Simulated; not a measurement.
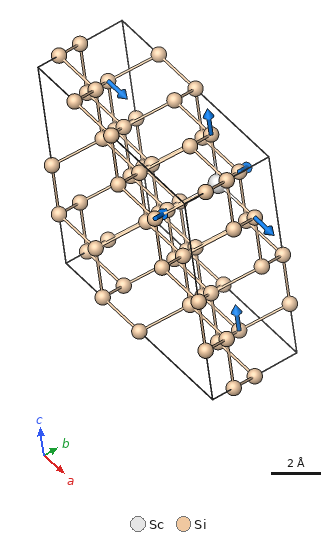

A relaxation of a defect cell of composition ScSi31. The starting structure is drawn; blue arrows show the displacements, 5 times their true length.

The picture is a ball-and-stick view of the cell of the calculation (origin shifted), seen slightly off an axis.

Method: DFT PBE, scalar-relativistic, plane waves, PAW. (plane-wave cutoff 420 eV; k-point mesh 2 × 2 × 2; occupations gaussian; smearing width 0.02 eV; mesh shifted by (0.5, 0.5, 0.5); collinear spin; atoms relaxed in a fixed cell; force threshold 0.03 eV/Å; at most 40 steps)

Q: Atoms of which element are displaced furthest, and by how much?

A: Silicon: up to 0.26 Å, against 0.00 Å for scandium.

Q: What happened in the run?

A: The energy falls by 1.466 eV per cell of the calculation in 2 accepted moves (3 points after the start). The largest force component goes from 1.8 to 0.025 eV/Å. 1 step only repeated the SCF at the same geometry. The largest moves, 0.26 Å, are those of Si atoms. Sc stays in place. The cell doesn't change. Near-neighbour distances that change, for instance: Sc–Si 2.369 → 2.625 Å, Si–Si 2.369 → 2.337 Å. Among the angles between lasting bonds that change: Si–Si–Si 109.5° → 103.7°, Sc–Si–Si 109.5° → 104.1°, Si–Si–Si 109.5° → 114.2°. The run took 27 s on 8 threads of Arm Neoverse V2, on a shared host, peak memory 1.6 GiB.
